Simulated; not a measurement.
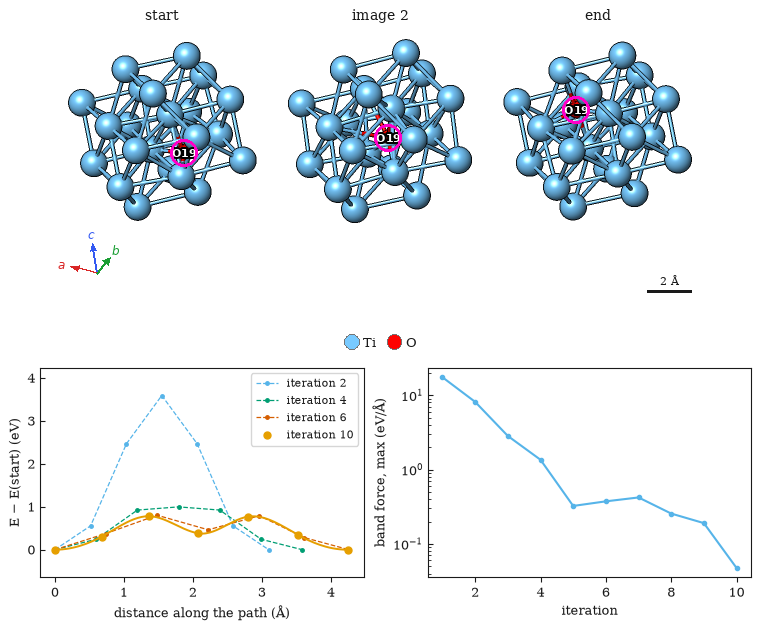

A nudged-elastic-band calculation for a defect cell of composition Ti18O (19 atoms in the cell). Images are numbered from 0 (start) to 6 (end). The plot follows the band through its iterations. A ball-and-stick model of the atoms within 4.4 Å of the middle of the path, seen from a free direction. The moving atom is ringed, with any periodic copies. Bonds to atoms that aren't drawn are left out.

Method: DFT PBEsol, scalar-relativistic, plane waves, PAW. Run with plane-wave cutoff 420 eV; k-point mesh 4 × 4 × 4; Gaussian smearing 0.1 eV; 5 movable images; climbing image.

### Judge this run.

The run is converged, with reservations. The band converged in 10 iterations. The largest component of the band force went from 17 to 0.048 eV/Å. The climbing image converged on the top of the path. Its curvatures weren't checked. The first iteration put the highest image at 8.60 eV. The barrier is about 0.78 eV in both directions, with image 2 at the top; the ends have the same energy. The profile has 2 maxima (images 2, 4) with a dip at image 3 (+0.38 eV), so the process runs in steps.

Limits of the set-up: the periodic images lie only 6.8 Å apart, so the values are limited by the cell's size.

The run took 45 min on 4 threads of Arm Neoverse V2, on a shared host, peak memory 5.2 GiB.
